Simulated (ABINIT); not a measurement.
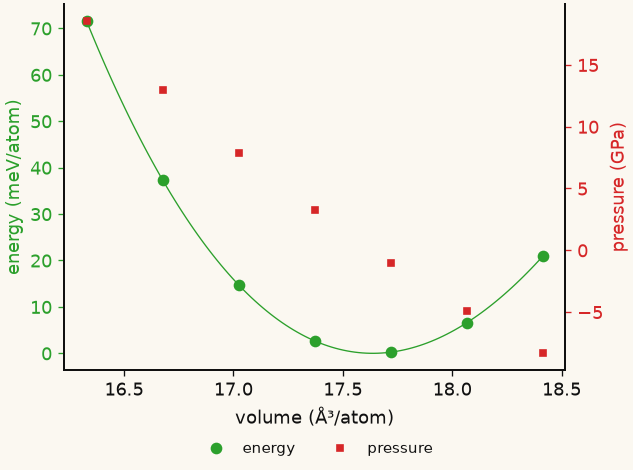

The picture above shows the energy and pressure against volume for ZrOs, space group Pm-3m (No. 221).

Cell as given: a = 3.263 Å, b = 3.263 Å, c = 3.263 Å, α = 90.00°, β = 90.00°, γ = 90.00°; 2 atoms.

Method: plane-wave DFT, no spin polarisation; energies at scaled volumes of the given cell, shape and fractions fixed, counted from the fit's minimum, third-order Birch-Murnaghan fit (ABINIT 10.8.3). Level: PBE.

k mesh 8×8×8; occupations Fermi–Dirac; smearing width 0.05 eV; potentials JTH PAW PBE v2.0; wave cutoff 462.6 eV; program settings ecut fine grid 925.187 eV.

**How stiff is the solid, and where is its volume at rest?**

A third-order Birch–Murnaghan fit gives V0 = 17.64 Å³/atom, B0 = 210 GPa and B′ = 3.7.

**Read off the course of the pressure.**

It falls from 18.55 GPa at volume 16.33 Å³/atom to −8.34 GPa at 18.41 Å³/atom, and changes sign near 17.63 Å³/atom.

Limits of the calculation: pressures at fixed basis lie under the slope of the energies.

Cost: the PBE equation of state behind this (2 atoms in its input) needed 75 s of wall time on one thread of Arm Neoverse V1. Command: `abinit run.abi > log 2>&1`. The host was shared, so the time is rough.
